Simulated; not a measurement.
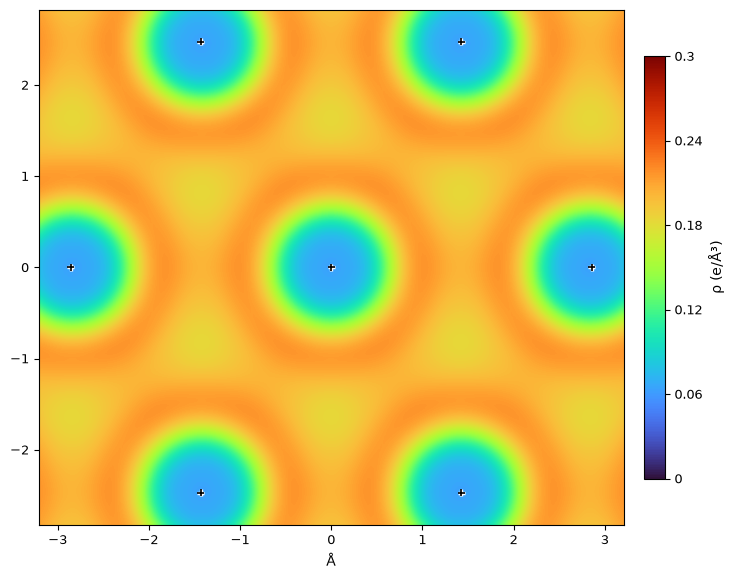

The valence electron density on a plane through atoms (crosses mark nuclei in the plane).

All numbers below come from DFT PBE, scalar-relativistic, plane waves, PAW.

Candidates:
A. SiC, a = 6.19 Å, b = 6.19 Å, c = 6.19 Å, α = 60.00°, β = 60.00°, γ = 60.00°. Space group F-43m.
B. TiO, a = 5.02 Å, b = 5.02 Å, c = 2.87 Å, α = 90.00°, β = 90.00°, γ = 120.00°. Space group P-62m; a structure from a database of computed crystals, not necessarily the ambient phase; computed without spin polarisation.
C. Al, a = 4.04 Å, b = 4.04 Å, c = 4.04 Å, α = 90.00°, β = 90.00°, γ = 90.00°. Space group Fm-3m; computed without spin polarisation.

> Which system is this?

Candidate C: Al on the (111) plane of the conventional cell, which holds Al. Al–Al (2.86 Å): ρ at the midpoint is about 0.2 e/Å³.

Time and hardware: 3 timed runs behind this needed 2.4 s to 2.2 min of wall time each, on 1 to 2 threads of Arm Neoverse V1 or Intel Xeon Platinum 8488C (Sapphire Rapids). The hosts were shared, and the program was a development build.
